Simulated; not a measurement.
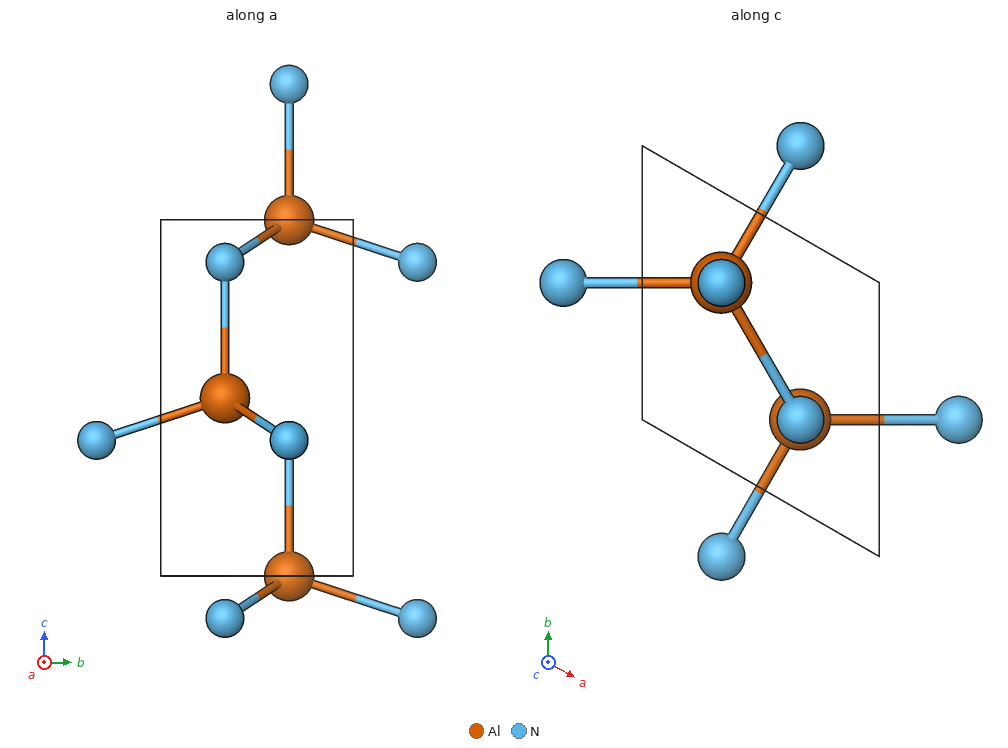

Drawn in the ball-and-stick manner and seen along the a axis and along the c axis. Thin lines show the unit cell, with boundary atoms drawn in all their periodic places. Some neighbours outside the box are added.

AlN, a = 3.11 Å, b = 3.11 Å, c = 4.98 Å, α = 90.43°, β = 89.14°, γ = 120.00°.

Theory: DFT r2SCAN, scalar-relativistic, plane waves, PAW. Numerical settings: plane-wave cutoff 500 eV, k-mesh 9×9×6, Gaussian smearing of 0.02 eV, no spin polarisation.

What is the band gap, if any?

Answer. An insulator at this level, with a gap of 4.87 eV on the k-mesh (the true edges may lie between mesh points, so the gap can be somewhat smaller).

The initial geometry was a structure listed in the Materials Project. Later steps of the study changed the cell or its atoms. The atoms were relaxed in a fixed cell with DFT r2SCAN, scalar-relativistic, plane waves, PAW.

The r2SCAN relaxation behind this (4 atoms in its input) took 69 s on one thread of Arm Neoverse V1, with a peak memory of 0.5 GiB. The host was shared, so the time is rough. The program was a development build.
